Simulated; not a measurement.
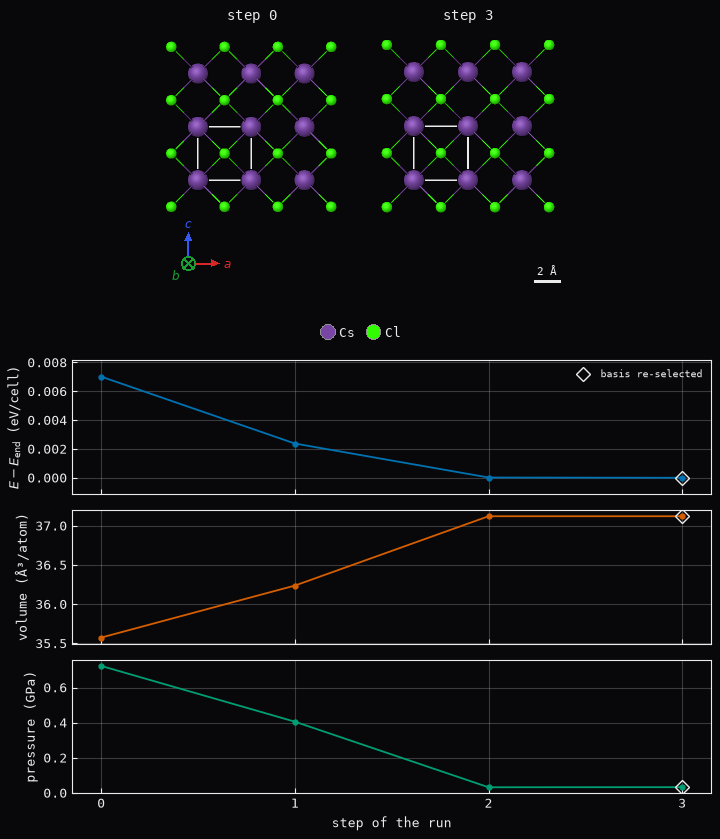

First and last geometry of a relaxation of crystalline CsCl (built on the database structure type), with the history of the run. A ball-and-stick model of the cell of the calculation, repeated 2 × 1 × 2 with one cell outlined, seen along the b axis.

Level of theory: DFT, PBE, plane waves, PAW. (plane-wave cutoff 420 eV; k-point mesh 6 × 6 × 6; occupations fermi dirac; smearing width 0.02 eV; no spin polarisation; cell and atoms relaxed; force threshold 0.005 eV/Å)

Question: What do the curves and the structures tell?

Answer: It converged. After 2 accepted moves (3 points after the start) the energy has fallen by 7.0 meV per cell of the calculation. All forces vanish by symmetry, so only the cell relaxes. The pressure goes from 0.72 to 0.03 GPa. The SCF was repeated once at an unchanged geometry on a basis and grid sized afresh for the cell, which shifted the energy by less than 0.05 meV per cell of the calculation at most. No atom moves by more than 0.005 Å relative to the cell. Cell: a = b = c 4.144 → 4.203 Å (+1.4 %). Volume +4.3 %. Some distances before and after: Cl–Cs 3.589 → 3.640 Å. The space group stays Pm-3m (No. 221). Cost: 2.4 s on 2 threads of Arm Neoverse V2, on a shared host, peak memory 0.33 GiB.
